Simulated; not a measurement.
System: CoGe$_{2}$.

Input file:

```
crystal:
  lattice:
    - [0.0, 3.6778280435, 3.6778280435]
    - [3.6778280435, 0.0, 3.6778280435]
    - [3.6778280435, 3.6778280435, 0.0]
  atoms:
    - { symbol: Ge, position: [0.125, 0.125, 0.125] }
    - { symbol: Ge, position: [0.625, 0.125, 0.125] }
    - { symbol: Ge, position: [0.125, 0.125, 0.625] }
    - { symbol: Ge, position: [0.125, 0.625, 0.125] }
    - { symbol: Co, position: [0.5, 0.5, 0.5] }
    - { symbol: Co, position: [0.75, 0.75, 0.75] }
basis:
  ecutwfc: 420
kpoints:
  mp_grid: { grid: [8, 8, 8] }
hamiltonian:
  xc: pbe
scf:
  occupations: { method: gaussian, width: 0.1 }
output:
  forces: true
  stress: true
  eigenvalues: true
  write_density: true
  write_potential: true
  elf: true
  volumetric_format: npy
relax:
  adjacent_minimum: "off"
  f_tol: 0.01
  max_steps: 60
  cell: { stress_tol: 0.1 }
```

Launched as:

```sh
dft run input.yaml --threads 1 --pin off --max-ram 2560MiB --backend cpu --events-out ev --progress --plain --runs-dir out
```

Below, planes, directions and counts refer to the conventional cell (a = 7.36 Å, b = 7.36 Å, c = 7.36 Å, α = 90.00°, β = 90.00°, γ = 90.00°).

The fields are those of the relaxed geometry.

Space group Fd-3m; computed without spin polarisation.

Theory: DFT PBE, scalar-relativistic, plane waves, PAW.

Question: What will maps of the valence pseudo-density and electron localisation function show?

Answer: Ge–Ge (2.60 Å): ρ is about 0.34 e/Å³ halfway; the ELF is about 0.45 at the midpoint.
Co–Ge (3.05 Å): the density is about 0.16 e/Å³ at the midpoint; the ELF is about 0.25 at the midpoint (no localised pair shows between them).

Question: Metal or insulator at this level of theory?

Answer: It has no gap at the Fermi level at this level of theory.

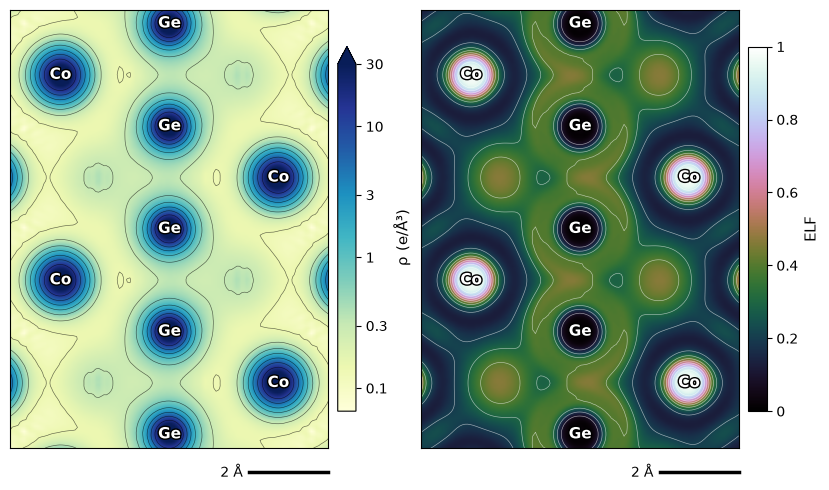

Computed valence pseudo-density and electron localisation function on the (101) plane of the conventional cell, in this order. 

Core electrons are frozen (PAW), and the valence fields are smoothed inside the atomic spheres.

The PBE cell relaxation behind this (6 atoms in its input) needed 23 s on one thread of Intel Xeon at 2.7 GHz, with a peak memory of 0.48 GiB. The host was shared, and the program was a development build.
